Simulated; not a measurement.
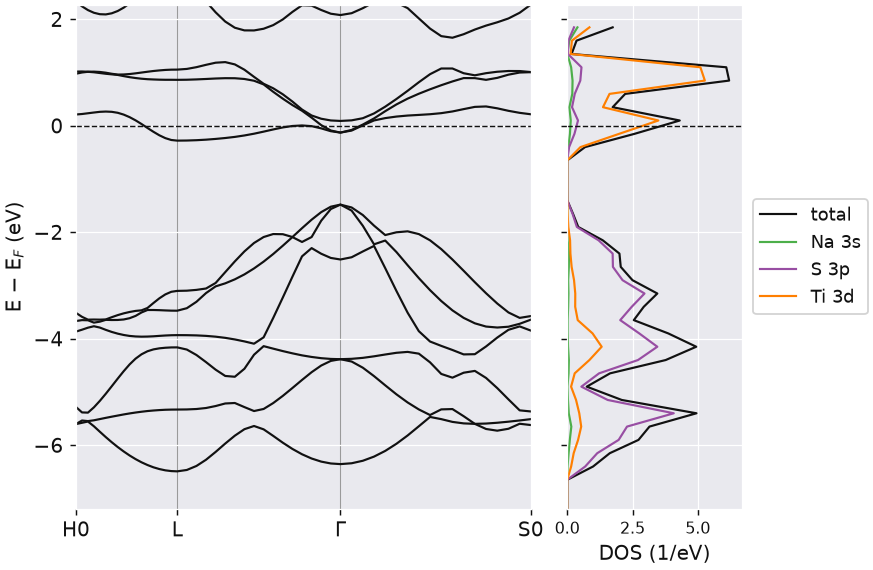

Band structure and density of states. Energies are counted from the Fermi level. The partial curves are projected on Löwdin-orthogonalised atomic shells.

Calculation on NaTiS2, space group R-3m (No. 166), 4 atoms in the cell, a database entry, rescaled; a = 3.52 Å, b = 3.52 Å, c = 7.25 Å, α = 75.95°, β = 90.00°, γ = 60.00°.

Method: DFT with PBE, PAW plane waves, no spin polarisation, 11×11×5 k mesh, Fermi-Dirac smearing of 0.1 eV.

Q: Is there a gap at the Fermi level?

A: A metal: 2 bands cross the Fermi level along this path.

Q: On which lines of the path do bands cross the Fermi level?

A: Bands cross the Fermi level on every line of the path.

The atoms aren't at rest in this cell (largest force 2.7 eV/Å), so the relaxed material can differ. The cell is at 7 GPa in this functional.

The run behind this (4 atoms in its input) took 36 s of wall time on one thread (processor not recorded). The program was a development build.
